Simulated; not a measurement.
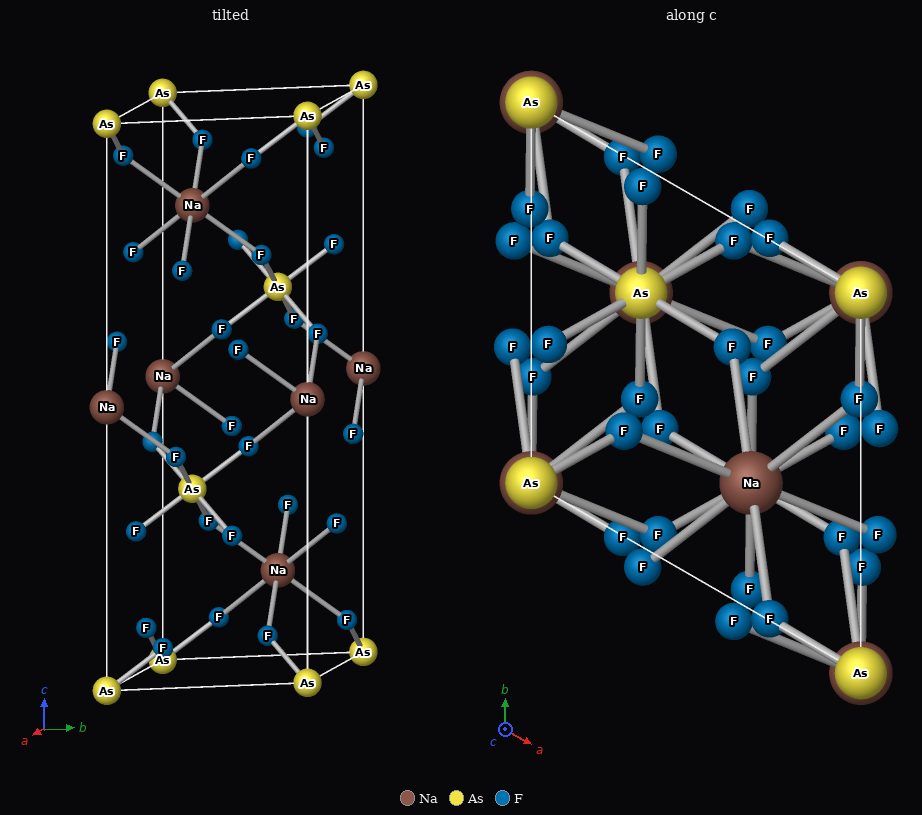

This ball-and-stick model is shown slightly off an axis and along the c axis. The edges of the conventional unit cell are marked.

**What is the formula unit?**

NaAsF6. The cell holds 3 Na, 3 As, 18 F, counting shared atoms by their share.

**Which of the Bravais lattices applies?**

Rhombohedral (trigonal R) lattice; the crystal system is trigonal.

**What is the coordination of F?**

One Na and one As in a bent arrangement.

**Describe the coordination of Na.**

Six F in an octahedral arrangement.

**Describe the connectivity.**

With all bonds counted the structure is a three-dimensional framework. Leaving out the bonds to Na, what remains is separate AsF6 groups.

The structure comes from a structure listed in the Materials Project. Earlier steps of the study may have refined or changed the cell and positions. It was run through an electronic-structure code as a DFT input.

Time and hardware: a run of the PBEsol single point behind this (8 atoms in its input) took 2.8 s of wall time on 4 threads of Intel Xeon Platinum 8259CL (Skylake/Cascade Lake), with a peak memory of 0.57 GiB. The host was shared, so the time is rough. The program was a development build.
